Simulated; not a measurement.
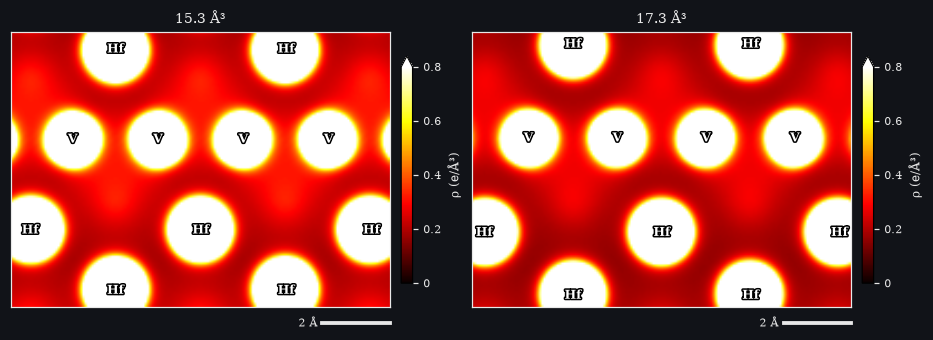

HfV2. The valence charge density (pseudo) of cells scaled evenly to different volumes (given per atom above each panel), on the (101̄) plane of each (indices in the axes of the cell below), at one length scale and on one colour scale.

Computed without spin polarisation.

The calculation used DFT PBE, scalar-relativistic, plane waves, PAW.

The density is the valence pseudo-density of a PAW calculation; it isn't the true density close to the nuclei.

The largest cell:

```
Hf V
1.0
     0.00000    3.73093    3.73093
     3.73093    0.00000    3.73093
     3.73093    3.73093    0.00000
Hf V
2 4
Cartesian
  3.7309 3.7309 3.7309
  5.5964 5.5964 5.5964
  0.9327 0.9327 0.9327
  0.9327 2.7982 2.7982
  2.7982 2.7982 0.9327
  2.7982 0.9327 2.7982
```

| volume (Å³/atom) | V–V contact in the plane (Å) | ρ at its midpoint (e/Å³) | pressure (GPa) | 
| --- | --- | --- | --- |
| 15.35 | 2.535 | 0.332 | 10.0 | 
| 15.84 | 2.561 | ? | ? | 
| 17.31 | 2.638 | 0.283 | −7.5 | 

### What values belong in the row with question marks?

Over the known rows ln ρ falls by 1.55 per Å of V–V distance (the line through the two), which gives 0.319 e/Å³ at 2.561 Å; the calculation gives 0.319 e/Å³. For the pressure, a straight line in volume between the neighbouring rows gives 5.6 GPa; the calculation gives 4.6, lower because pressure rises ever faster on compression.

Time and hardware: 3 timed runs behind this (PBE single point; inputs of 6 atoms) took 6.4 to 8.9 s of wall time each, on one thread of Intel Xeon Platinum 8559C (Emerald Rapids). Launch command: `dft run input.yaml --threads 1 --pin off --max-ram 2560MiB --backend cpu --events-out ev --progress --plain --runs-dir out`. The hosts were shared, so the times are rough. The program was a development build.
